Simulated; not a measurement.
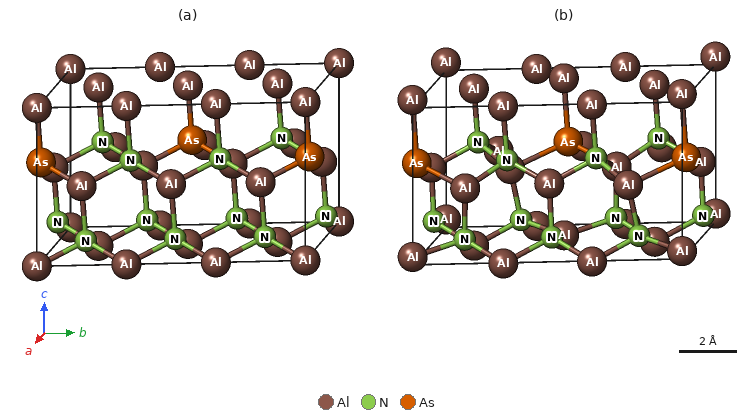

The structure of solid Al₆AsN₅ (set up in Cm) before (left) and after (right) a relaxation, at one scale.

The picture is a ball-and-stick view of the conventional cell (2 times the calculation's cell), seen from a free direction. Lengths and directions refer to the drawn axes.

Case: 5 of 6 As sites taken by N, cell and atoms relaxed.

These are results of an electronic-structure code, DFT PBE, scalar-relativistic, plane waves, PAW, not measurements. Set-up: plane-wave cutoff 420 eV; k-point mesh 6 × 6 × 6; occupations gaussian; smearing width 0.02 eV; no spin polarisation; cell and atoms relaxed; force threshold 0.015 eV/Å; at most 60 steps.

Q: What changed between the two?

A: Over 4 accepted moves (6 points after the start) the energy falls by 403 meV per atom. Largest force component: 5.3 eV/Å at the start, 0.013 eV/Å at the end. The pressure goes from 8.18 to −0.03 GPa. The line search rejected the trial step at point 4 of the run, counted from 0. The SCF was repeated once at an unchanged geometry on a basis and grid sized afresh for the cell, which shifted the energy by 0.2 meV per atom at most. The largest moves relative to the cell, 0.35 Å, are those of Al atoms. By element the largest moves are Al 0.35 Å, N 0.09 Å, As 0.05 Å. Cell: a 5.663 → 5.630 Å (−0.6 %), b 9.809 → 9.838 Å (+0.3 %), c 5.663 → 5.610 Å (−0.9 %), β 109.5° → 108.6°. Volume −0.7 %. Among the contacts that change: Al–As 2.002 → 2.323 Å, Al–As 2.002 → 2.298 Å, Al–N 2.002 → 1.889 Å, Al–N 2.002 → 1.911 Å. Bond angles that change, for instance: Al–N–Al 109.5° → 95.5°, N–Al–N 109.5° → 121.9°, N–Al–As 109.5° → 99.4°. The space group stays Cm (No. 8). The run took 78 s on 2 threads of Intel(R) Xeon(R) 6975P-C (Granite Rapids) (shared host), peak memory 0.65 GiB.
